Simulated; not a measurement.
Consider this structure.

```
Pb S
1.0
     4.11452    0.00000    0.00000
     0.00000    4.27176    0.00000
     0.00000    0.00000    5.93000
Pb S
2 2
Direct
  0.00000 0.00000 0.00000
  0.50000 0.50000 0.50000
  0.50000 0.50000 0.00000
  0.00000 0.00000 0.50000
```

> What crystal do these data define?

It has the composition PbS. Its lattice is body-centred orthorhombic, its space group Immm (No. 71). The cell comprises 2 formula units: 2 Pb, 2 S. About every Pb there are six S in an octahedral arrangement at 2.96 Å. The S atoms are each bonded to six Pb in an octahedral arrangement at 2.96 Å. The bonds build a three-dimensional framework.

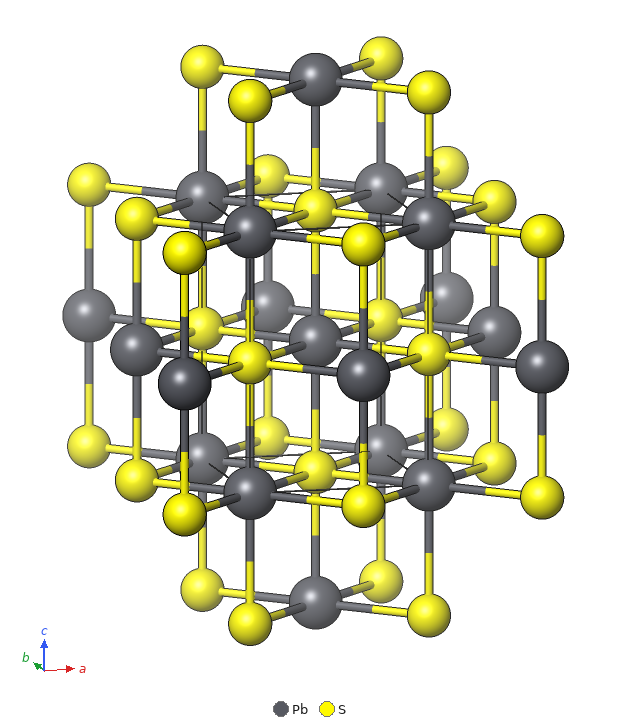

Ball-and-stick representation of a periodic structure, projected slightly off an axis. The edges of the conventional unit cell are marked. Periodic images bonded to atoms of the box are shown as well.

Provenance: a structure as deposited in the Crystallography Open Database. The cell was then strained or its atoms displaced on purpose. An electronic-structure calculation with the program was run on it.

Cost: the r2SCAN single point behind this (2 atoms in its input) took 16 s of wall time on one thread of Arm Neoverse V1, with a peak memory of 0.5 GiB. The command was `dft run input.yaml --threads 1 --pin off --max-ram 2560MiB --backend cpu --events-out ev --progress --plain --runs-dir out`. The host was shared, so the time is rough. The program was a development build.
